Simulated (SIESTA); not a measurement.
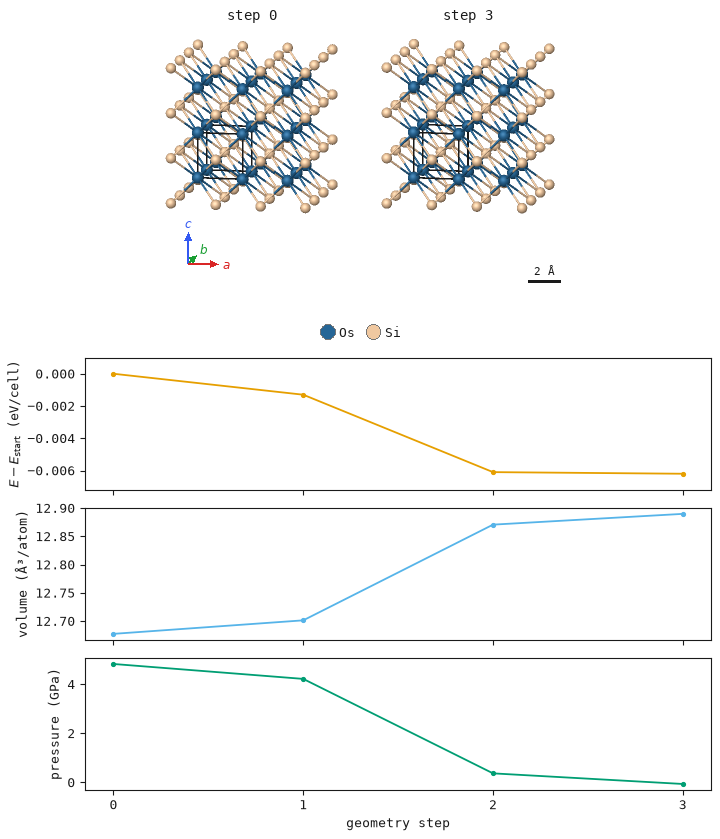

First and last geometry of a relaxation of a crystal of SiOs (set up in Pm-3m), with the history of the run. A ball-and-stick model of the cell of the calculation, repeated 2 × 2 × 2 with one cell outlined, seen slightly off an axis.

The run lets cell and atoms move.

These are results of Kohn-Sham DFT of a periodic cell, PBE, spin-orbit coupling, PseudoDojo 0.4 standard, converted to PSML in SIESTA 5.4.2, not measurements.

Input file:
```
SystemName                      SiOs
SystemLabel                     SiOs
NumberOfSpecies                 2
NumberOfAtoms                   2
%block ChemicalSpeciesLabel
  1  76 Os
  2  14 Si
%endblock ChemicalSpeciesLabel

LatticeConstant                 1.0 Ang
%block LatticeVectors
     2.9377890000     0.0000000000     0.0000000000
     0.0000000000     2.9377890000     0.0000000000
     0.0000000000     0.0000000000     2.9377890000
%endblock LatticeVectors
AtomicCoordinatesFormat         Fractional
%block AtomicCoordinatesAndAtomicSpecies
     0.0000000000     0.0000000000     0.0000000000  1  Os
     0.5000000000     0.5000000000     0.5000000000  2  Si
%endblock AtomicCoordinatesAndAtomicSpecies

%block kgrid.MonkhorstPack
    7   0   0  0.0
    0   7   0  0.0
    0   0   7  0.0
%endblock kgrid.MonkhorstPack
XC.Functional                   GGA
XC.Authors                      PBE
PAO.BasisSize                   TZP
PAO.EnergyShift                 0.003 Ry
Mesh.Cutoff                     1200 Ry
Spin                            spin-orbit
%block DM.InitSpin
    1   0.999    54.74    45.00
    2   0.000     0.00     0.00
%endblock DM.InitSpin
WriteOrbMom                     true
OccupationFunction              FD
ElectronicTemperature           0.05 eV
MaxSCFIterations                200
SCF.MustConverge                false
SCF.Mixer.Method                Pulay
SCF.Mixer.Weight                0.1
SCF.Mixer.History               10
SCF.DM.Tolerance                5.0e-05
SCF.H.Tolerance                 1.0e-03 eV
WriteForces                     true
Charge.Mulliken                 end
MD.TypeOfRun                    Broyden
MD.Steps                        40
MD.MaxForceTol                  0.01 eV/Ang
MD.MaxDispl                     0.1 Ang
WriteCoorStep                   true
AtomCoorFormatOut               Fractional
MD.VariableCell                 true
MD.MaxStressTol                 0.05 GPa
%block PAO.Basis
  Os 5
  n=5 0 2
    2.879 0.000
  n=6 0 3
    7.370 0.000 0.000
  n=5 1 2
    3.421 0.000
  n=6 1 1
    7.370
  n=5 2 3
    5.913 0.000 0.000
%endblock PAO.Basis
```

Command:
```bash
siesta SiOs.fdf > SiOs.out 2>&1
```

Read the history and describe the run.

The run was cut off at its time limit before it had confirmed the relaxation, so the last structure need not be the relaxed one. Over 3 geometry steps the energy falls by 6.2 meV per cell of the calculation. All forces vanish by symmetry, so only the cell relaxes. The pressure goes from 4.83 to −0.06 GPa. The atoms keep their places relative to the cell (all moves are under 0.005 Å). Cell: a = b = c 2.938 → 2.954 Å (+0.6 %). Volume +1.7 %. Among the contacts that change: Os–Si 2.544 → 2.558 Å. The space group stays Pm-3m (No. 221). Cost: 42 min on 1 thread of AMD EPYC 7R43 64-Core Processor (Zen 3), with other jobs on the host, peak memory 0.79 GiB.
